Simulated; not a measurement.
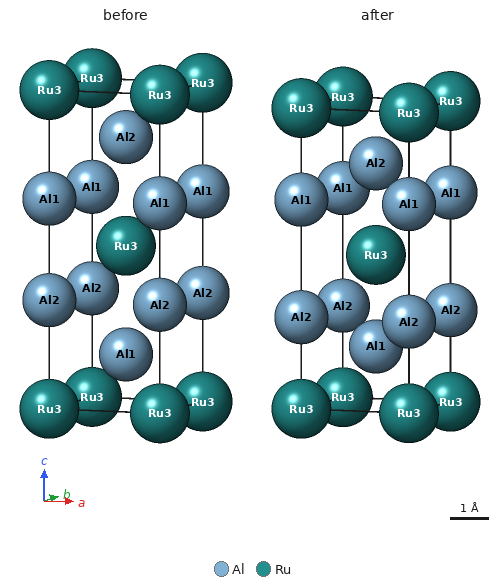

Left: a symmetric starting cell of Al₂Ru. Right: the same structure after one change, at the same scale. The picture is a spheres-only view of the conventional cell (2 times the calculation's cell), seen slightly off an axis. Lengths and directions refer to the drawn axes.

These are results of an electronic-structure code, DFT PBE, scalar-relativistic, plane waves, PAW, not measurements. Settings: plane-wave cutoff 420 eV; k-point mesh 18 × 18 × 18; occupations gaussian; smearing width 0.1 eV; no spin polarisation.

Which change leads from the left to the right?

The cell is strained by −5.7 % along c and −2.7 % across it (volume −10.6 %) and the Al atoms are displaced by 0.29 Å relative to the cell: Al2 0.29 Å along −c. No relaxation follows. The starting cell wasn't computed here and needn't be at equilibrium, so the pressure needn't be due to the change alone.

How do the computed properties respond?

The pressure is 38.1 GPa (not all of it need come from the change, since the unchanged cell can be under pressure at this level too). The principal stresses (compression positive) are 28.0 GPa along c and 43.1 GPa across it. The largest forces, 5.7 eV/Å, act on Al1 and Al2; on Al2 it points along +c. The forces point straight back along the displacements (cosine −1.00). Near-neighbour distances before and after: Al–Ru 2.878 → 2.426 Å, Al–Al 2.687 → 2.317 to 3.114 Å, Al–Ru 2.584 → 2.653 Å. The space group stays I4/mmm (No. 139).

Timing: the PBE single point behind this (3 atoms in its input) took 22 s on one thread (processor not recorded). The program was a development build.
